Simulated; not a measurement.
**What a change does: single-point calculation on SrTiO₃**

System: SrTiO₃ (Pm-3m, 5 atoms in the cell).
Method of run 1: DFT PBE, scalar-relativistic, plane waves, PAW, no spin polarisation.

The structure derives from an entry of the Crystallography Open Database. Text and figures count atoms from 1; the logs count them from 0 in places.

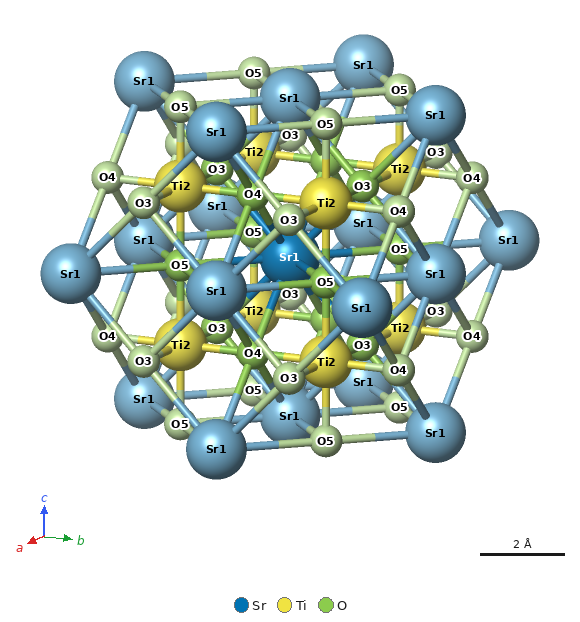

The structure as given in the input (ball-and-stick view of the cell of the calculation, seen at an oblique angle; neighbours outside the cell are drawn fainter; atoms are numbered from 1 in the order of the input).

**Input file, run 1**
```yaml
crystal:
  lattice:
    - [3.90528, 0.0, 0.0]
    - [0.0, 3.90528, 0.0]
    - [0.0, 0.0, 3.90528]
  atoms:
    - { symbol: Sr, position: [0.5, 0.5, 0.5] }
    - { symbol: Ti, position: [0.0, 0.0, 0.0] }
    - { symbol: O, position: [0.5, 0.0, 0.0] }
    - { symbol: O, position: [0.0, 0.5, 0.0] }
    - { symbol: O, position: [0.0, 0.0, 0.5] }
basis:
  ecutwfc: 420
kpoints:
  mp_grid: { grid: [8, 8, 8] }
hamiltonian:
  xc: pbe
scf:
  occupations: { method: gaussian, width: 0.02 }
output:
  forces: true
  stress: true
  eigenvalues: true
  populations: true
```

Command:
```bash
dft run input.yaml --threads 2 --pin off --max-ram 5120MiB --backend cpu --events-out ev --progress --plain --runs-dir out
```

Hardware: 2 threads of INTEL XEON PLATINUM @ 2.10GHz (Emerald Rapids), 24 GiB of memory available, shared host.

**Output, shortened to warnings, some set-up lines, iterations and results (run 1)**
```
Basis set: ecut = 420 eV, 1189 PW (Γ), exchange–correlation on 54×54×54 points (8 copies of the dense FFT grid, shifted against one another)
Symmetry: 48 space group operations
k-points: 35 of 512
Initial density: superposition of atomic densities (neutral atoms: chi_scale 0, normalization atom), corrected by the library's trained network
[...]
SCF iter   1: F=—  HF=-7754.465438 eV  |F-HF|=—  |Δ(HF+E_count)|=         —  Δρ=2.05e-3  dr2=1.47e-3  ethr=1.77e-3  ⟨swp⟩=7.6  Hψ=4732  notcnv=0
SCF iter   2: F=—  HF=-7754.467773 eV  |F-HF|=—  |Δ(HF+E_count)|=   2.33e-3  Δρ=9.63e-4  dr2=2.30e-4  ethr=3.67e-6  ⟨swp⟩=3.2  Hψ=1908  notcnv=0  defer=17
SCF iter   3: F=—  HF=-7754.467900 eV  |F-HF|=—  |Δ(HF+E_count)|=   1.27e-4  Δρ=2.13e-4  dr2=1.93e-5  ethr=5.76e-7  ⟨swp⟩=2.3  Hψ=1136  notcnv=0  defer=20
SCF iter   4: F=—  HF=-7754.468535 eV  |F-HF|=—  |Δ(HF+E_count)|=   6.35e-4  Δρ=4.04e-5  dr2=1.21e-6  ethr=4.81e-8  ⟨swp⟩=2.0  Hψ=1481  notcnv=0  defer=20
SCF iter   5: F=—  HF=-7754.468534 eV  |F-HF|=—  |Δ(HF+E_count)|=   9.47e-8  Δρ=1.67e-5  dr2=3.20e-7  ethr=3.03e-9  ⟨swp⟩=2.1  Hψ=1251  notcnv=0  defer=20
SCF iter   6: F=-7754.468534 eV  HF=-7754.468534 eV  |F-HF|=1.79e-8  |Δ(HF+E_count)|=   5.95e-8  Δρ=4.69e-6  dr2=2.54e-8  ethr=2.50e-10  ⟨swp⟩=8.6  Hψ=3954  notcnv=0
SCF 1 converged in 6 iterations: F = -7754.468534 eV  dr2 = 2.54e-8
SCF converged after 6 iterations
Free energy (F): -7754.468534 eV
Harris-Foulkes:  -7754.468534 eV  (|F-HF|=1.79e-8)
Internal energy: -7754.468534 eV  (E = F + TS)
E sigma→0 (E₀):  -7754.468534 eV
Fermi energy:    10.934440 eV
--- Per-component energies (eV) ---
  E_band       = -204.881784
  E_kinetic    = 1048.530873
  E_local      = -2384.453957  (includes V_loc(G=0)·N_el)
  E_nonlocal   = 348.031890
  E_hartree    = 834.939441
  E_xc         = -496.675909
  E_vxc        = -572.532421  (∫ρ·V_xc dr)
  E_paw        = -4213.753504  (= ΣΔE_a)
  E_vpaw       = -314.341531  (= ΣTr[D̂ρ^β])
  E_aug_tail   = 0.007572  (compensation charges beyond the density's cutoff)
  E_ewald      = -2891.094941
  E_smearing   = -0.000000  (= −TS)
  E_closure    = -0.000000  (closes the sum)
  Σ components = -7754.468534   (vs F -7754.468534, Δ=0.00e0)
--- Forces (eV/Å), atoms counted from 1 ---
  atom   1  Sr     0.00000000    -0.00000000    -0.00000000
  atom   2  Ti    -0.00000000     0.00000000    -0.00000000
  atom   3  O      0.00000000    -0.00000000     0.00000000
  atom   4  O      0.00000000    -0.00000000     0.00000000
  atom   5  O      0.00000000    -0.00000000    -0.00000000
  max |Σ_I F_I| component: 2.42e-29 eV/Å
--- Stress (GPa, compression-positive) ---
        4.284000       0.000000      -0.000000
        0.000000       4.284000       0.000000
        0.000000       0.000000       4.284000
  P = ⅓ Tr σ = 4.2840 GPa (42.840 kbar)
--- Löwdin populations: 5 sites ---
  site symbol       q [e]
     0     Sr      8.2686
     1     Ti     10.8063
     2      O      6.8708
     3      O      6.8708
     4      O      6.8708
  spilling = 0.007817 (of n_electrons = 40.000000)
```

For run 2 the input was changed thus:
```diff
+  mixing: { algorithm: anderson, beta: 0.95, ndim: 1, preconditioner: none }
+  max_iter: 60
-  populations: true
```

What does this change do to the results?

Both reach the same energy, so the change doesn't alter the result. The SCF takes 49 iterations against 6.

**Output, shortened to warnings, some set-up lines, iterations and results (run 2)**
```
Basis set: ecut = 420 eV, 1189 PW (Γ), exchange–correlation on 54×54×54 points (8 copies of the dense FFT grid, shifted against one another)
Symmetry: 48 space group operations
k-points: 35 of 512
Initial density: superposition of atomic densities (neutral atoms: chi_scale 0, normalization atom), corrected by the library's trained network
[...]
SCF iter   1: F=—  HF=-7754.465438 eV  |F-HF|=—  |Δ(HF+E_count)|=         —  Δρ=2.05e-3  dr2=1.47e-3  ethr=1.77e-3  ⟨swp⟩=7.6  Hψ=4732  notcnv=0
SCF iter   2: F=—  HF=-7754.470456 eV  |F-HF|=—  |Δ(HF+E_count)|=   5.02e-3  Δρ=3.89e-3  dr2=1.18e-2  ethr=3.67e-6  ⟨swp⟩=3.0  Hψ=2228  notcnv=0  defer=35
SCF iter   3: F=—  HF=-7754.497012 eV  |F-HF|=—  |Δ(HF+E_count)|=   2.66e-2  Δρ=1.49e-2  dr2=1.56e-1  ethr=3.67e-6  ⟨swp⟩=3.1  Hψ=2188  notcnv=0  defer=35
SCF iter   4: F=—  HF=-7754.849400 eV  |F-HF|=—  |Δ(HF+E_count)|=   3.52e-1  Δρ=5.15e-2  dr2=1.72e0  ethr=3.67e-6  ⟨swp⟩=4.3  Hψ=3139  notcnv=0  defer=35
SCF iter   5: F=—  HF=-7760.707414 eV  |F-HF|=—  |Δ(HF+E_count)|=    5.86e0  Δρ=3.21e-1  dr2=7.45e1  ethr=3.67e-6  ⟨swp⟩=5.1  Hψ=4001  notcnv=0  defer=35
[... 40 lines ...]
SCF iter  46: F=—  HF=-7754.469041 eV  |F-HF|=—  |Δ(HF+E_count)|=   3.16e-3  Δρ=1.30e-3  dr2=1.39e-3  ethr=2.50e-6  ⟨swp⟩=12.0  Hψ=10383  notcnv=0
SCF iter  47: F=—  HF=-7754.468600 eV  |F-HF|=—  |Δ(HF+E_count)|=   4.41e-4  Δρ=7.74e-4  dr2=2.95e-4  ethr=2.50e-6  ⟨swp⟩=9.7  Hψ=8137  notcnv=0
SCF iter  48: F=—  HF=-7754.468536 eV  |F-HF|=—  |Δ(HF+E_count)|=   6.38e-5  Δρ=9.58e-5  dr2=5.02e-6  ethr=7.37e-7  ⟨swp⟩=8.2  Hψ=6419  notcnv=0
SCF iter  49: F=-7754.468534 eV  HF=-7754.468534 eV  |F-HF|=3.46e-8  |Δ(HF+E_count)|=   1.80e-6  Δρ=6.83e-6  dr2=3.62e-8  ethr=2.50e-10  ⟨swp⟩=15.9  Hψ=8962  notcnv=0
SCF 1 converged in 49 iterations: F = -7754.468534 eV  dr2 = 3.62e-8
SCF converged after 49 iterations
Free energy (F): -7754.468534 eV
Harris-Foulkes:  -7754.468534 eV  (|F-HF|=3.46e-8)
Internal energy: -7754.468534 eV  (E = F + TS)
E sigma→0 (E₀):  -7754.468534 eV
Fermi energy:    10.934368 eV
--- Per-component energies (eV) ---
  E_band       = -204.884912
  E_kinetic    = 1048.532020
  E_local      = -2384.458701  (includes V_loc(G=0)·N_el)
  E_nonlocal   = 348.033137
  E_hartree    = 834.942492
  E_xc         = -496.675946
  E_vxc        = -572.532441  (∫ρ·V_xc dr)
  E_paw        = -4213.754169  (= ΣΔE_a)
  E_vpaw       = -314.342426  (= ΣTr[D̂ρ^β])
  E_aug_tail   = 0.007572  (compensation charges beyond the density's cutoff)
  E_ewald      = -2891.094941
  E_smearing   = -0.000000  (= −TS)
  E_closure    = -0.000000  (closes the sum)
  Σ components = -7754.468534   (vs F -7754.468534, Δ=0.00e0)
--- Forces (eV/Å), atoms counted from 1 ---
  atom   1  Sr    -0.00000000    -0.00000000     0.00000000
  atom   2  Ti     0.00000000     0.00000000    -0.00000000
  atom   3  O      0.00000000     0.00000000    -0.00000000
  atom   4  O     -0.00000000     0.00000000    -0.00000000
  atom   5  O     -0.00000000    -0.00000000    -0.00000000
  max |Σ_I F_I| component: 1.47e-29 eV/Å
--- Stress (GPa, compression-positive) ---
        4.283748      -0.000000       0.000000
       -0.000000       4.283748       0.000000
        0.000000       0.000000       4.283748
  P = ⅓ Tr σ = 4.2837 GPa (42.837 kbar)
```

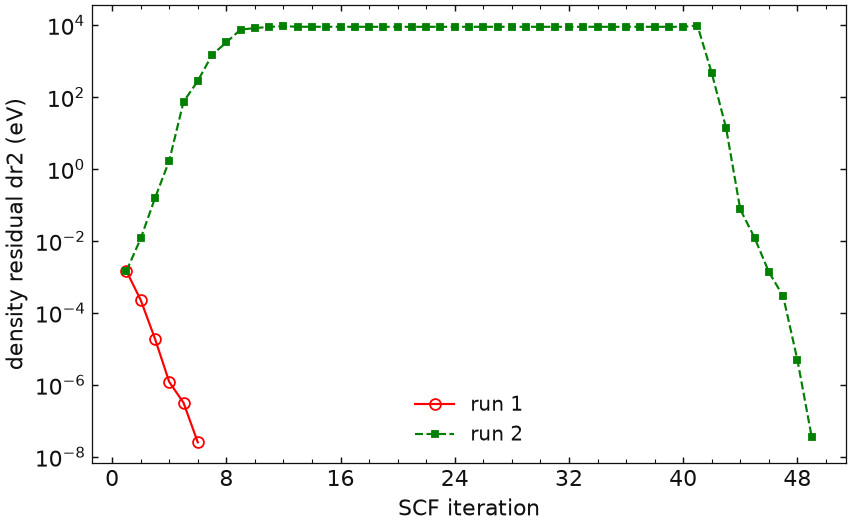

Convergence of the two runs: density residual dr2 against the SCF iteration. Run 1 takes 6 iterations in all, and run 2 takes 49.

**The two runs side by side**

| quantity | run 1 | run 2 |
| --- | --- | --- |
| outcome | converged | converged |
| free energy per atom (eV) | −1550.8937 | −1550.8937 |
| gap on the mesh (eV) | 1.89 | 1.89 |
| pressure (GPa) | 4.28 | 4.28 |
| largest force (eV/Å) | 0.000 | 0.000 |
| SCF iterations | 6 | 49 |
| irreducible k-points | 35 | 35 |
| plane waves at Γ | 1189 | 1189 |
| wall time (shared host) | 1.1 s | 44 s |

For run 2: This input holds a deliberate fault: mixing far too strong (`scf.mixing`). It hardly changed the energy here: the run converged to that of the sound run within 1 meV per atom.
